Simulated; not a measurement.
```xyz
12
Lattice="-0.0966 0.0000 4.8972 0.0000 -5.8457 0.0000 5.2107 0.0000 0.0000" Properties=species:S:1:pos:R:3 pbc="T T T"
In    1.2544   -3.9719    2.4486
In    3.8597   -1.8738    2.4486
Nb    1.3027   -1.0293    0.0000
Nb    3.9080   -4.8165    0.0000
O     4.6660   -3.6399    1.2752
O     3.0534   -3.6399    3.6220
O     0.4481   -2.2058    3.6220
O     2.0607   -2.2058    1.2752
O     2.2612   -5.2291    1.0389
O     0.2476   -5.2291    3.8583
O     2.8529   -0.6166    3.8583
O     4.8665   -0.6166    1.0389
```

Space group P2/c; computed pressure about −5 GPa in this cell.

Method: DFT, PAW plane waves, r2SCAN.

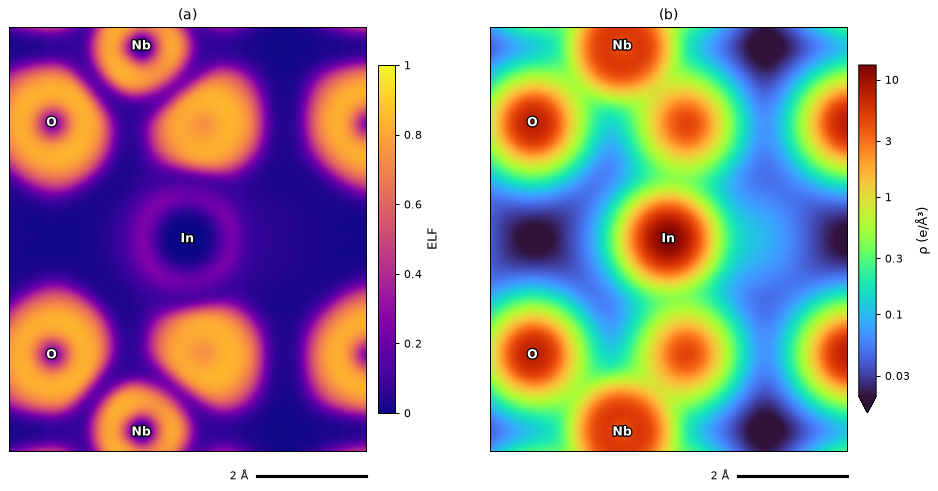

NbInO4. (a) ELF; (b) valence pseudo-density on the (101̄) plane of the conventional cell.

In a PAW calculation such maps are meaningful between the atoms, not at the nuclei.

Interpret the plot.

Answer. The section cuts through In, Nb and O sites.
Atoms just off the plane (O, 0.4 Å away) can leave unmarked features too.
Nb–O (2.17 Å): ρ at the midpoint is about 0.57 e/Å³; the ELF peaks at about 0.85 in the valence shell of O, 0.6 Å from its nucleus, and drops to about 0.20 between the two atoms; no localised pair shows between them.
Between the atoms the lowest density in this plane is 0.02 e/Å³.
The features right at Nb lie inside the PAW spheres, where the map follows smoothed inner orbitals and isn't to be read closely.

Does the calculation give a band gap?

Answer. It is gapped, with a Kohn–Sham gap of 3.7 eV at the computed k-points (the band edges may lie off the mesh, which would make the gap smaller).

The run behind this (12 atoms in its input) needed 2.6 min of wall time on 2 threads of Arm Neoverse V1. The command was `dft run input.yaml --threads 2 --pin off --max-ram 3584MiB --backend cpu --events-out ev --progress --plain --runs-dir out`. The host was shared, and the program was a development build.
